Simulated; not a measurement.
# Single-point calculation of TiAl

TiAl (2 atoms in the cell), computed with DFT, PBE, plane waves, PAW, no spin polarisation.

The structure comes from a database or a generator, so it may or may not be a known phase. Some settings of this run were made unusual or wrong on purpose.

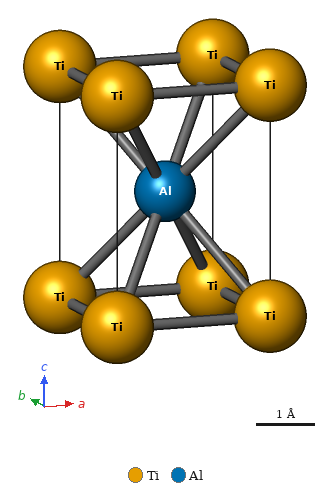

Figure 1. The structure as given in the input (ball-and-stick view of the cell of the calculation, seen slightly off an axis). Near neighbours in the crystal (not all of them lie inside the picture): Ti has 8 Al at 2.85 Å and 4 Ti at 2.82 Å; Al has 4 Al at 2.82 Å and 8 Ti at 2.85 Å.

The input:
```yaml
crystal:
  lattice:
    - [2.823199226, 0.0, 0.0]
    - [0.0, 2.823199226, 0.0]
    - [0.0, 0.0, 4.0734397745]
  atoms:
    - { symbol: Ti, position: [0.0, 0.0, 0.0] }
    - { symbol: Al, position: [0.5, 0.5, 0.5] }
basis:
  ecutwfc: 420
kpoints:
  mp_grid: { grid: [20, 20, 14] }
hamiltonian:
  xc: pbe
scf:
  occupations: { method: gaussian, width: 0.1 }
  mixing: { algorithm: anderson, beta: 0.001, ndim: 1 }
  max_iter: 60
output:
  forces: true
  eigenvalues: true
  stress: true
```

Run on 1 thread of Intel Xeon @ 2.70GHz, 189 GiB of memory available, shared host.

Launch command:
```bash
dft run input.yaml --threads 1 --pin off --max-ram 2560MiB --backend cpu --events-out ev --progress --plain --runs-dir out
```

What the program printed:
```
Engine: dft, x86_64-unknown-linux-gnu
Pseudopotentials: kind: paw
Pseudopotential: Ti, paw, valence charge 12, recommended cutoff 420 eV (normal), Ti.paw
Pseudopotential: Al, paw, valence charge 3, recommended cutoff 420 eV (normal), Al.paw
Functional definition: PBE
  parameter kappa = 0.804
  parameter beta = 0.06672455060314922
  exchange = pbe_x(kappa = kappa, mu = beta*pi^2/3)
  correlation = pbe_c(beta = beta)
Crystal: 2 atoms, lattice volume = 32.467 Å³
Basis set: ecut = 420 eV, 649 PW (Γ), exchange–correlation on 40×40×60 points (8 copies of the dense FFT grid, shifted against one another)
Bands: 12, of which v1, the nominal top of the filled ones, is band 8 counted from 1 (7 counted from 0)
Symmetry: 16 space group operations
Space group: P4/mmm (ITA 123), of the structure as read, at distance tolerance 3.2e-5 Å
k-points: 528 of 5600
Non-local potential: Ti, projectors of the file, l = 0: 3, l = 1: 2, l = 2: 3, l = 3: 1
Non-local potential: Al, projectors of the file, l = 0: 2, l = 1: 2, l = 2: 1
PAW form: soft (Blöchl's): semilocal exchange-correlation on the pseudo side does not see the compensation charge
PAW one-centre angular grid: Ti, 590 points (default); XC on 64 Gauss nodes
PAW one-centre angular grid: Al, 110 points (default); XC on 64 Gauss nodes
Initial density: superposition of atomic densities (neutral atoms: chi_scale 0, normalization atom), corrected by the library's trained network
Initial wavefunctions: pseudopotential atomic-orbital guess
Functional: x = pbe(κ = 0.804, μ = 0.2195149727645171), c = pbe(β = 0.06672455060314922)
SCF iter   1: F=—  HF=-3037.985289 eV  |F-HF|=—  |Δ(HF+E_count)|=         —  Δρ=3.64e-3  dr2=3.46e-3  ethr=1.77e-3  ⟨swp⟩=5.0  Hψ=32014  notcnv=0
preconditioner: auto → Kerker (q_TF=auto, 2.399 Å⁻¹)  [metal: Δε(μ)=0.002 eV  Ē_g=5.277 eV  σ=0.100 eV  W_gap=0.01  n_scr=6 (ndim 1)  ℏωp=17.2 eV  f_vac=0.000  D(μ)=1.73/eV (n_scr^D=16)]
SCF iter   2: F=—  HF=-3037.985085 eV  |F-HF|=—  |Δ(HF+E_count)|=   2.05e-4  Δρ=3.63e-3  dr2=3.40e-3  ethr=2.31e-5  ⟨swp⟩=1.0  Hψ=10562  notcnv=0
SCF iter   3: F=—  HF=-3037.985090 eV  |F-HF|=—  |Δ(HF+E_count)|=   4.76e-6  Δρ=3.62e-3  dr2=3.39e-3  ethr=2.26e-5  ⟨swp⟩=1.0  Hψ=6235  notcnv=0
SCF iter   4: F=—  HF=-3037.985088 eV  |F-HF|=—  |Δ(HF+E_count)|=   1.79e-6  Δρ=3.62e-3  dr2=3.38e-3  ethr=2.26e-5  ⟨swp⟩=1.0  Hψ=6235  notcnv=0
SCF iter   5: F=—  HF=-3037.985086 eV  |F-HF|=—  |Δ(HF+E_count)|=   1.79e-6  Δρ=3.62e-3  dr2=3.37e-3  ethr=2.25e-5  ⟨swp⟩=1.0  Hψ=6235  notcnv=0
SCF iter   6: F=—  HF=-3037.985084 eV  |F-HF|=—  |Δ(HF+E_count)|=   1.73e-6  Δρ=3.61e-3  dr2=3.36e-3  ethr=2.25e-5  ⟨swp⟩=1.0  Hψ=6235  notcnv=0
SCF iter   7: F=—  HF=-3037.985082 eV  |F-HF|=—  |Δ(HF+E_count)|=   2.02e-6  Δρ=3.61e-3  dr2=3.35e-3  ethr=2.24e-5  ⟨swp⟩=1.0  Hψ=6235  notcnv=0
SCF iter   8: F=—  HF=-3037.985080 eV  |F-HF|=—  |Δ(HF+E_count)|=   1.76e-6  Δρ=3.60e-3  dr2=3.34e-3  ethr=2.23e-5  ⟨swp⟩=1.0  Hψ=6235  notcnv=0
SCF iter   9: F=—  HF=-3037.985079 eV  |F-HF|=—  |Δ(HF+E_count)|=   1.86e-6  Δρ=3.60e-3  dr2=3.33e-3  ethr=2.23e-5  ⟨swp⟩=1.0  Hψ=6235  notcnv=0
SCF iter  10: F=—  HF=-3037.985077 eV  |F-HF|=—  |Δ(HF+E_count)|=   1.78e-6  Δρ=3.60e-3  dr2=3.33e-3  ethr=2.22e-5  ⟨swp⟩=1.0  Hψ=6235  notcnv=0
SCF iter  11: F=—  HF=-3037.985075 eV  |F-HF|=—  |Δ(HF+E_count)|=   1.81e-6  Δρ=3.59e-3  dr2=3.32e-3  ethr=2.22e-5  ⟨swp⟩=1.0  Hψ=6235  notcnv=0
SCF iter  12: F=—  HF=-3037.985073 eV  |F-HF|=—  |Δ(HF+E_count)|=   1.80e-6  Δρ=3.59e-3  dr2=3.31e-3  ethr=2.21e-5  ⟨swp⟩=1.0  Hψ=6235  notcnv=0
SCF iter  13: F=—  HF=-3037.985071 eV  |F-HF|=—  |Δ(HF+E_count)|=   1.94e-6  Δρ=3.58e-3  dr2=3.30e-3  ethr=2.21e-5  ⟨swp⟩=1.0  Hψ=6235  notcnv=0
SCF iter  14: F=—  HF=-3037.985069 eV  |F-HF|=—  |Δ(HF+E_count)|=   1.85e-6  Δρ=3.58e-3  dr2=3.29e-3  ethr=2.20e-5  ⟨swp⟩=1.0  Hψ=6235  notcnv=0
SCF iter  15: F=—  HF=-3037.985067 eV  |F-HF|=—  |Δ(HF+E_count)|=   1.98e-6  Δρ=3.58e-3  dr2=3.28e-3  ethr=2.19e-5  ⟨swp⟩=1.0  Hψ=6235  notcnv=0
SCF iter  16: F=—  HF=-3037.985066 eV  |F-HF|=—  |Δ(HF+E_count)|=   1.81e-6  Δρ=3.57e-3  dr2=3.27e-3  ethr=2.19e-5  ⟨swp⟩=1.0  Hψ=6235  notcnv=0
SCF iter  17: F=—  HF=-3037.985064 eV  |F-HF|=—  |Δ(HF+E_count)|=   2.07e-6  Δρ=3.57e-3  dr2=3.27e-3  ethr=2.18e-5  ⟨swp⟩=1.0  Hψ=6235  notcnv=0
SCF iter  18: F=—  HF=-3037.985062 eV  |F-HF|=—  |Δ(HF+E_count)|=   1.86e-6  Δρ=3.56e-3  dr2=3.26e-3  ethr=2.18e-5  ⟨swp⟩=1.0  Hψ=6235  notcnv=0
SCF iter  19: F=—  HF=-3037.985060 eV  |F-HF|=—  |Δ(HF+E_count)|=   1.95e-6  Δρ=3.56e-3  dr2=3.25e-3  ethr=2.17e-5  ⟨swp⟩=1.0  Hψ=6235  notcnv=0
SCF iter  20: F=—  HF=-3037.985058 eV  |F-HF|=—  |Δ(HF+E_count)|=   1.84e-6  Δρ=3.56e-3  dr2=3.24e-3  ethr=2.17e-5  ⟨swp⟩=1.0  Hψ=6235  notcnv=0
SCF iter  21: F=—  HF=-3037.985056 eV  |F-HF|=—  |Δ(HF+E_count)|=   1.84e-6  Δρ=3.55e-3  dr2=3.23e-3  ethr=2.16e-5  ⟨swp⟩=1.0  Hψ=6235  notcnv=0
SCF iter  22: F=—  HF=-3037.985054 eV  |F-HF|=—  |Δ(HF+E_count)|=   1.84e-6  Δρ=3.55e-3  dr2=3.22e-3  ethr=2.15e-5  ⟨swp⟩=1.0  Hψ=6235  notcnv=0
SCF iter  23: F=—  HF=-3037.985052 eV  |F-HF|=—  |Δ(HF+E_count)|=   1.95e-6  Δρ=3.54e-3  dr2=3.21e-3  ethr=2.15e-5  ⟨swp⟩=1.0  Hψ=6235  notcnv=0
SCF iter  24: F=—  HF=-3037.985050 eV  |F-HF|=—  |Δ(HF+E_count)|=   1.88e-6  Δρ=3.54e-3  dr2=3.21e-3  ethr=2.14e-5  ⟨swp⟩=1.0  Hψ=6235  notcnv=0
SCF iter  25: F=—  HF=-3037.985049 eV  |F-HF|=—  |Δ(HF+E_count)|=   1.84e-6  Δρ=3.54e-3  dr2=3.20e-3  ethr=2.14e-5  ⟨swp⟩=1.0  Hψ=6235  notcnv=0
SCF iter  26: F=—  HF=-3037.985047 eV  |F-HF|=—  |Δ(HF+E_count)|=   1.98e-6  Δρ=3.53e-3  dr2=3.19e-3  ethr=2.13e-5  ⟨swp⟩=1.0  Hψ=6235  notcnv=0
SCF iter  27: F=—  HF=-3037.985045 eV  |F-HF|=—  |Δ(HF+E_count)|=   1.93e-6  Δρ=3.53e-3  dr2=3.18e-3  ethr=2.13e-5  ⟨swp⟩=1.0  Hψ=6235  notcnv=0
SCF iter  28: F=—  HF=-3037.985043 eV  |F-HF|=—  |Δ(HF+E_count)|=   1.88e-6  Δρ=3.53e-3  dr2=3.17e-3  ethr=2.12e-5  ⟨swp⟩=1.0  Hψ=6235  notcnv=0
SCF iter  29: F=—  HF=-3037.985041 eV  |F-HF|=—  |Δ(HF+E_count)|=   1.98e-6  Δρ=3.52e-3  dr2=3.17e-3  ethr=2.12e-5  ⟨swp⟩=1.0  Hψ=6235  notcnv=0
SCF iter  30: F=—  HF=-3037.985039 eV  |F-HF|=—  |Δ(HF+E_count)|=   1.82e-6  Δρ=3.52e-3  dr2=3.16e-3  ethr=2.11e-5  ⟨swp⟩=1.0  Hψ=6235  notcnv=0
SCF iter  31: F=—  HF=-3037.985094 eV  |F-HF|=—  |Δ(HF+E_count)|=   5.53e-5  Δρ=3.51e-3  dr2=3.15e-3  ethr=6.67e-6  ⟨swp⟩=1.4  Hψ=15806  notcnv=0
Mixer restart at iter 31: flushing history
iteration 31: the SCF's residuals had fallen too slowly under its mixing. It goes on by minimising its free energy, and can end on another state than longer mixing would; under `scf.algorithm: density_mixing` no SCF does so, but by `scf.convergence.dm_fallback`
SCF iter  32: F=—  HF=-3037.984898 eV  |F-HF|=—  |Δ(HF+E_count)|=   1.96e-4  Δρ=6.54e-4  dr2=1.67e-4  ethr=6.67e-6  ⟨swp⟩=2.4  Hψ=49996  notcnv=0
SCF iter  33: F=—  HF=-3037.984848 eV  |F-HF|=—  |Δ(HF+E_count)|=   5.01e-5  Δρ=1.94e-4  dr2=1.22e-5  ethr=1.12e-6  ⟨swp⟩=2.2  Hψ=27604  notcnv=0
SCF iter  34: F=—  HF=-3037.984845 eV  |F-HF|=—  |Δ(HF+E_count)|=   3.72e-6  Δρ=2.27e-5  dr2=2.71e-7  ethr=8.16e-8  ⟨swp⟩=1.2  Hψ=17658  notcnv=0
SCF iter  35: F=-3037.984844 eV  HF=-3037.984844 eV  |F-HF|=2.61e-10  |Δ(HF+E_count)|=   9.67e-8  Δρ=1.35e-6  dr2=4.59e-10  ethr=6.67e-10  ⟨swp⟩=2.5  Hψ=19750  notcnv=0
SCF iter  36: F=-3037.984844 eV  HF=-3037.984844 eV  |F-HF|=2.64e-10  |Δ(HF+E_count)|=  4.55e-13  Δρ=1.36e-6  dr2=4.62e-10  ethr=3.06e-12  ⟨swp⟩=1.0  Hψ=20376  notcnv=0
SCF 1 converged in 36 iterations: F = -3037.984844 eV  dr2 = 4.62e-10
  greatest PAW one-centre occupation: 0.999 electrons in one spin orbital (limit 2), on the Ti atom at site 0 (counted from 0), in its partial waves of l = 0
```

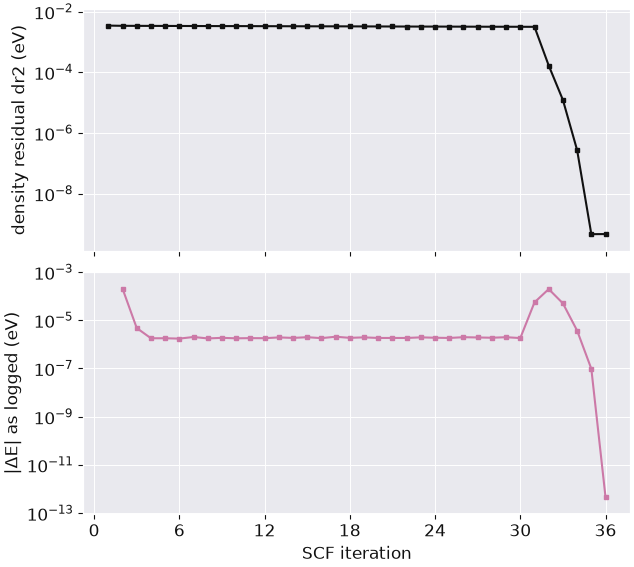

Figure 2. Convergence of the self-consistent field: density residual dr2 and size of the energy change against the SCF iteration. The residual lingers near 3 × 10⁻³ from about step 1 to 31 before it falls again.

```
SCF converged after 36 iterations
Free energy (F): -3037.984844 eV
Harris-Foulkes:  -3037.984844 eV  (|F-HF|=2.64e-10)
Internal energy: -3037.976086 eV  (E = F + TS)
E sigma→0 (E₀):  -3037.980465 eV
Entropy (-TS):   -0.008758 eV (-4.379 meV/atom)
Fermi energy:    10.974010 eV
--- Per-component energies (eV) ---
  E_band       = -164.852920
  E_kinetic    = 296.434951
  E_local      = -1077.589668  (includes V_loc(G=0)·N_el)
  E_nonlocal   = 19.104130
  E_hartree    = 462.033336
  E_xc         = -137.738614
  E_vxc        = -151.612466  (∫ρ·V_xc dr)
  E_paw        = -1515.538993  (= ΣΔE_a)
  E_vpaw       = -175.256157  (= ΣTr[D̂ρ^β])
  E_aug_tail   = 0.000127  (compensation charges beyond the density's cutoff)
  E_ewald      = -1084.681353
  E_smearing   = -0.008758  (= −TS)
  E_closure    = 0.000000  (closes the sum)
  Σ components = -3037.984844   (vs F -3037.984844, Δ=0.00e0)
--- Forces (eV/Å), atoms counted from 1 ---
  atom   1  Ti    -0.00000000    -0.00000000     0.00000000
  atom   2  Al     0.00000000     0.00000000     0.00000000
  max |Σ_I F_I| component: 6.46e-30 eV/Å
--- Stress (GPa, compression-positive) ---
       -0.011331       0.000000       0.000000
        0.000000      -0.011331       0.000000
        0.000000       0.000000       0.016104
  P = ⅓ Tr σ = -0.0022 GPa (-0.022 kbar)
--- Band table (eV; the first three rows and the last of 528) ---
  k-point 0: bands = ["-45.6282", "-22.0309", "-21.5914", "-21.5914", "1.9381", "9.1057", "10.1277", "10.5944", "13.1322", "13.1322", "14.2773", "17.1195"]
  k-point 1: bands = ["-45.6282", "-22.0317", "-21.5914", "-21.5914", "1.9849", "8.8742", "10.1356", "10.7178", "13.1129", "13.1129", "14.2780", "17.2771"]
  k-point 2: bands = ["-45.6281", "-22.0341", "-21.5913", "-21.5913", "2.1230", "8.3403", "10.1580", "10.9530", "13.0600", "13.0600", "14.2798", "17.7161"]
  k-point 527: bands = ["-45.5133", "-21.9987", "-21.9987", "-21.9301", "8.4652", "8.7169", "8.7169", "12.7279", "13.0985", "13.6692", "15.1341", "15.1341"]
```

Outcome:

```csv
quantity,value
outcome,converged
space group (tolerance 0.01 Å),P4/mmm (123)
electrons treated,15
free energy,−3037.9848 eV
Fermi energy,10.974 eV
gap on the k-point mesh,none (metallic)
pressure,0.00 GPa
largest force (length of the vector),under 0.001 eV/Å
wall time,72 s
peak memory,0.75 GiB
```

The input was spoiled on purpose: mixing far too weak (`scf.mixing`). It hardly changed the energy here: the run converged to that of the sound run within 1 meV per atom.
